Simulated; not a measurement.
System: TmP.

The calculation's input:

```
crystal:
  lattice:
    - [0.0, 2.7309246551, 2.7309246551]
    - [2.7309246551, 0.0, 2.7309246551]
    - [2.7309246551, 2.7309246551, 0.0]
  atoms:
    - { symbol: Tm, position: [0.0, 0.0, 0.0], spin: 2.0 }
    - { symbol: P, position: [0.5, 0.5, 0.5] }
hamiltonian:
  xc: pbe
  pseudopotentials: { kind: paw }
magnetization:
  spin_polarized: true
kpoints:
  mp_grid: { grid: [8, 8, 8] }
scf:
  occupations: { method: fermi_dirac, width: 0.05 }
output:
  forces: true
  stress: true
  eigenvalues: true
  write_density: true
  write_potential: true
  elf: true
  volumetric_format: npy
```

Command:

```sh
dft run input.yaml --threads 2 --pin off --max-ram 5120MiB --backend cpu --events-out ev --progress --plain --runs-dir out
```

Below, planes, directions and counts refer to the conventional cell (a = 5.46 Å, b = 5.46 Å, c = 5.46 Å, α = 90.00°, β = 90.00°, γ = 90.00°).

Space group Fm-3m; a cell that goes back to a database of computed crystals (as listed there, or changed since), not necessarily the ambient phase; computed pressure about 7 GPa in this cell; the SCF solution may not be the lowest one; no Hubbard U on the f states and no spin–orbit coupling; the program warned that a lower state may break the symmetry and an open shell was started evenly filled; spin-polarised.

The calculation used Kohn-Sham DFT of a periodic cell, PBE, built-in PAW.

Question: Predict the valence pseudo-density, electron localisation function and spin density between the atoms.

Answer: Tm–P (2.73 Å): ρ is about 0.3 e/Å³ halfway; the ELF peaks at about 0.85 in the valence shell of P, 0.9 Å from its nucleus, and is about 0.30 at the midpoint.
The largest spin moments sit on Tm: +1.6 μB (×4) in one cell of 8 atoms: parallel main moments, as the calculation's own cell holds one site of this kind. The cell of the calculation (2 atoms) carries 1.7 μB of net spin moment.

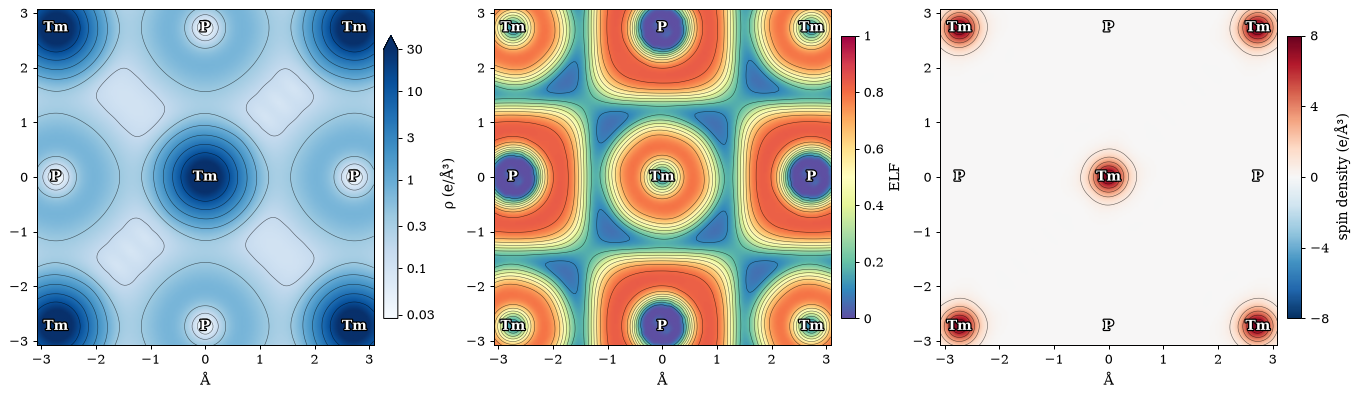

Computed valence pseudo-density, electron localisation function and spin density on the (010) plane of the conventional cell, in this order. 

In a PAW calculation such maps are meaningful between the atoms, not at the nuclei.

Time and hardware: the PBE single point behind this (2 atoms in its input) took 18 s (wall time) on 2 threads of Arm Neoverse V2, with a peak memory of 0.38 GiB. The host was shared with other jobs. The program was a development build.
